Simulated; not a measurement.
The coordinates of a crystal:

```
Ba Ti O
1.0
     3.87043    0.00000    0.00000
     0.00000    3.87043    0.00000
     0.00000    0.00000    3.87043
Ba Ti O
1 1 3
Cartesian
  1.9352 1.9352 1.9352
  0.0000 0.0000 0.0000
  1.9352 0.0000 0.0000
  0.0000 1.9352 0.0000
  0.0000 0.0000 1.9352
```

> What would you see if this were drawn?

The compound is BaTiO$_{3}$. Space group Pm-3m (No. 221), lattice primitive cubic. Type of structure: cubic perovskite. One cell contains 1 Ba, 1 Ti, 3 O, 5 atoms in all. About every Ba there are twelve O in a cuboctahedral arrangement at 2.74 Å. Each Ti has six O in an octahedral arrangement at 1.94 Å. O bonds to four Ba and two Ti in a distorted octahedral arrangement (2.74 Å to Ba, 1.94 Å to Ti). The bonds build a three-dimensional framework.

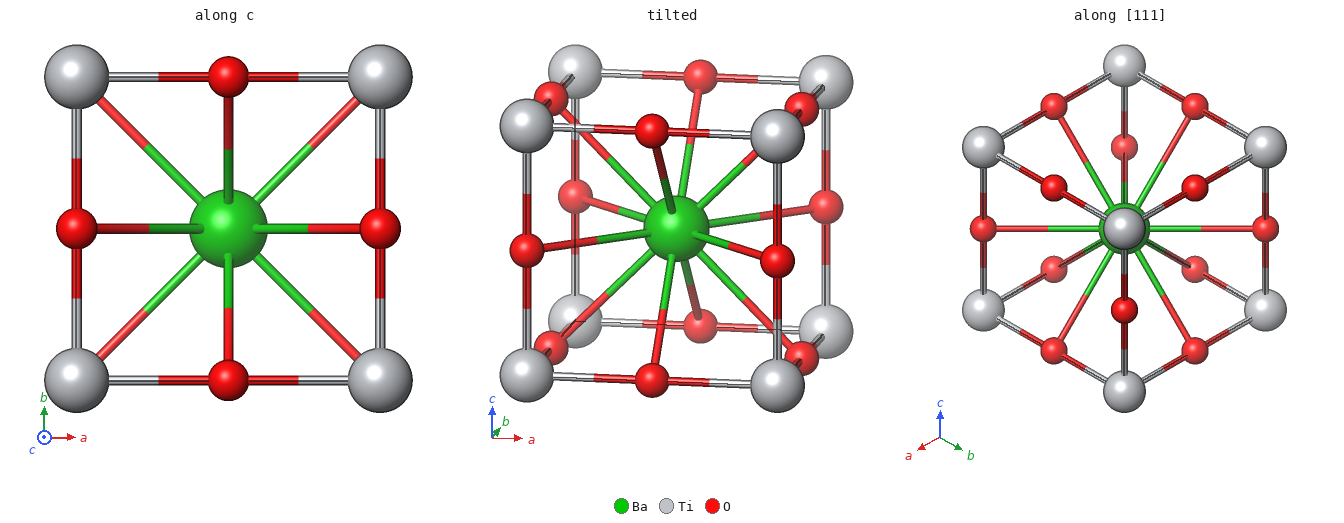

Figure: ball-and-stick view along the c axis, slightly off an axis and along [111]. The lines enclose the conventional unit cell; boundary atoms appear with their images.

Provenance: a structure based on an entry of the Crystallography Open Database. The cell was then strained or its atoms displaced on purpose. It went into a calculation with the program.

At this level of theory the cell isn't at rest (compressed, at 21 GPa), so its distances can differ from those at equilibrium, the more so the softer the solid.

The r2SCAN single point behind this (5 atoms in its input) took 3.8 s of wall time on one thread of Intel Xeon 6975P-C (Granite Rapids), with a peak memory of 0.51 GiB. Command: `dft run input.yaml --threads 1 --pin off --max-ram 2560MiB --backend cpu --events-out ev --progress --plain --runs-dir out`. The host was shared with other jobs. The program was a development build.
